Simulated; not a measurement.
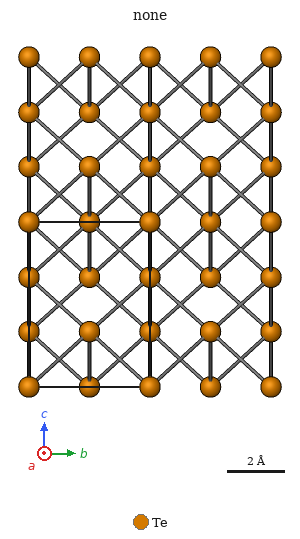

A crystal of Te (set up in C2/m), relaxed (cell and atoms) with several dispersion corrections. The picture shows the result with none. The picture is a ball-and-stick view of the conventional cell (2 times the calculation's cell), repeated 1 × 2 × 2 with one cell outlined, seen along the a axis. Lengths and directions refer to the drawn axes.

Computed with an electronic-structure code: PBEsol, built-in PAW. Settings: plane-wave cutoff 420 eV; k-point mesh 7 × 7 × 5; occupations fermi-dirac; smearing width 0.05 eV; no spin polarisation; cell and atoms relaxed; force threshold 0.01 eV/Å.

```
dispersion correction  volume (Å³/atom)  a (Å)  b (Å)  c (Å)
                 none            31.232  7.484  4.286  5.842
                   D4            30.301  7.338  4.210  5.885
           D3(BJ)-ATM            29.842  7.273  4.159  5.920
               D3(BJ)                 ?      ?      ?      ?
```

> One row is withheld. What does the calculation give there?

With D3(BJ) the volume is the smallest of the series, below D3(BJ)-ATM (29.842). The calculation gives 29.703 Å³/atom (a = 7.260 Å, b = 4.148 Å, c = 5.918 Å). In order of volume: D3(BJ) < D3(BJ)-ATM < D4 < none; the spread is 5.1 %.

Whether another phase lies lower wasn't checked.

Time and hardware: 4 timed runs behind this (inputs of 3 atoms) needed 39 to 56 s of wall time each, on 2 threads of Intel Xeon Platinum 8259CL (Skylake/Cascade Lake). Among them: PBEsol+D3(BJ) cell relaxation, 42 s; PBEsol+D4 cell relaxation, 48 s; PBEsol cell relaxation, 56 s. Each time covers all that its run computed. The hosts were shared, so the times are rough. The program was a development build.
